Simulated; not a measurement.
System: AlWO₄, space group C2/m, 12 atoms in the cell.

```cif
data_structure
_symmetry_space_group_name_H-M 'C2/m'
_symmetry_Int_Tables_number 12
_cell_length_a 9.1178
_cell_length_b 5.7357
_cell_length_c 4.5654
_cell_angle_alpha 90.000
_cell_angle_beta 92.290
_cell_angle_gamma 90.000
_cell_volume 238.57
loop_
_atom_site_label
_atom_site_type_symbol
_atom_site_symmetry_multiplicity
_atom_site_Wyckoff_symbol
_atom_site_fract_x
_atom_site_fract_y
_atom_site_fract_z
_atom_site_occupancy
Al1 Al 4 i 0.25900 0.00000 0.48580 1
W1 W 4 g 0.50000 0.27160 0.00000 1
O1 O 8 j 0.65040 0.74490 0.30120 1
O2 O 4 i 0.11410 0.00000 0.77910 1
O3 O 4 i 0.40230 0.00000 0.19750 1
```

Computed with an electronic-structure code: DFT with PBE, PAW plane waves, no spin polarisation, 5×5×5 k mesh, 420 eV cutoff.

What does the calculation give for the electronic structure? The path is Γ–C–C2–Y2–Γ–M2–D–D2–A–Γ–L2.

A semiconductor. The gap along this path is 1.13 eV, from the valence-band top at C to the conduction-band bottom between D2 and A; the smallest direct gap, between D2 and A, is only slightly larger at 1.17 eV. The top valence level at C is a single band, not degenerate (spin aside). The top valence band spans 0.3 eV and the lowest conduction band 1.2 eV; the flat valence band points to heavy, poorly mobile holes. The direct gaps are 1.21 eV at A, 1.36 eV at D and 1.19 eV at L2.

The atoms aren't at rest in this cell (largest force 0.5 eV/Å), so the relaxed material can differ. The cell is at 7 GPa in this functional. Spin-orbit coupling is left out, which matters for W.

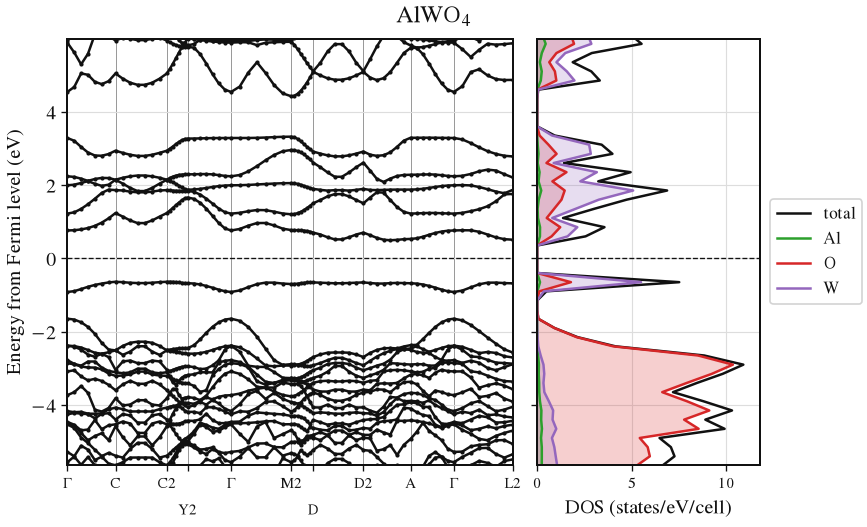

Band structure and density of states. Energies are counted from the Fermi level. The path runs straight from each named point to the next. The partial curves are projected on Löwdin-orthogonalised atomic shells.

Cost: the run behind this (12 atoms in its input) needed 21 s of wall time on one thread of Intel Xeon Platinum 8488C (Sapphire Rapids). The command was `dft run input.yaml --threads 1 --pin off --max-ram 2560MiB --backend cpu --events-out ev --progress --plain --runs-dir out`. The host was shared, and the program was a development build.
